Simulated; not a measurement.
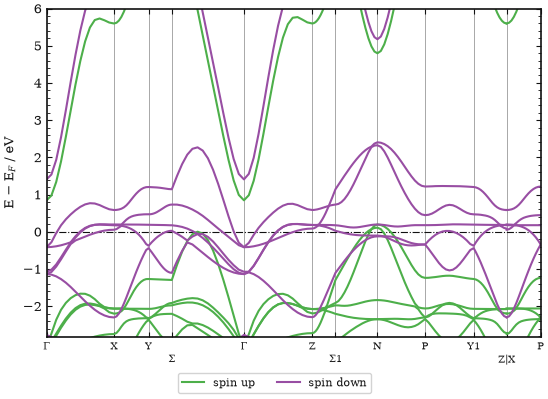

Band structure. Energies are counted from the Fermi level.

Q: What lattice type does the k path imply?

A: A body-centred tetragonal lattice: the path Γ–X–Y–Σ–Γ–Z–Σ1–N–P–Y1–Z|X–P runs through the special points of its Brillouin zone.

System: CoO, space group I4/mmm (No. 139), 2 atoms in the primitive cell.

Space group I4/mmm (No. 139). a = 3.016 Å, b = 3.016 Å, c = 4.214 Å, α = 90.00°, β = 90.00°, γ = 90.00°
```json
{"atom": "Co", "site": "2a", "symmetry": "4/mmm", "x": "0.0000", "y": "0.0000", "z": "0.0000"}
{"atom": "O", "site": "2b", "symmetry": "4/mmm", "x": "0.0000", "y": "0.0000", "z": "0.5000"}
```

Computed with an electronic-structure code: LDA, built-in PAW, collinear spin, ferromagnetic start, no spin-orbit coupling, 12×12×12 k mesh, 420 eV cutoff, Fermi-Dirac smearing of 0.05 eV.

Q: Metal, semiconductor or insulator?

A: A metal: bands cross the Fermi level along this path.

Q: Which levels at P lie nearest to the Fermi level?

A: At P the nearest levels lie 0.34 eV below and 0.18 eV above the Fermi level.

The run ends ferromagnetic, with 2.86 μB a cell. A cell with one magnetic atom can't hold antiferromagnetic order, which such compounds often take. Semilocal functionals often make such compounds metallic where correlation or magnetic order opens a gap, which also shifts bond lengths. The PAW data sets were made with another functional. The cell is at −18 GPa in this functional. Bands are joined in order of energy, so crossings between the computed points show as kinks or gaps. In reduced coordinates of the cell that was run, X is (0, 0, 0.5), Y is (−0.256, 0.256, 0.5), Σ is (−0.378, 0.378, 0.378), Z is (0.5, 0.5, −0.5), Σ1 is (0.378, 0.622, −0.378), N is (0, 0.5, 0), P is (0.25, 0.25, 0.25) and Y1 is (0.5, 0.5, −0.256).

The LDA band structure behind this (2 atoms in its input) took 8.9 s (wall time) on 2 threads of Arm Neoverse V1, with a peak memory of 0.37 GiB. Command: `dft run input.yaml --threads 2 --pin off --max-ram 5632MiB --backend cpu --events-out ev --progress --plain --runs-dir out`. The host was shared, so the time is rough. The program was a development build.
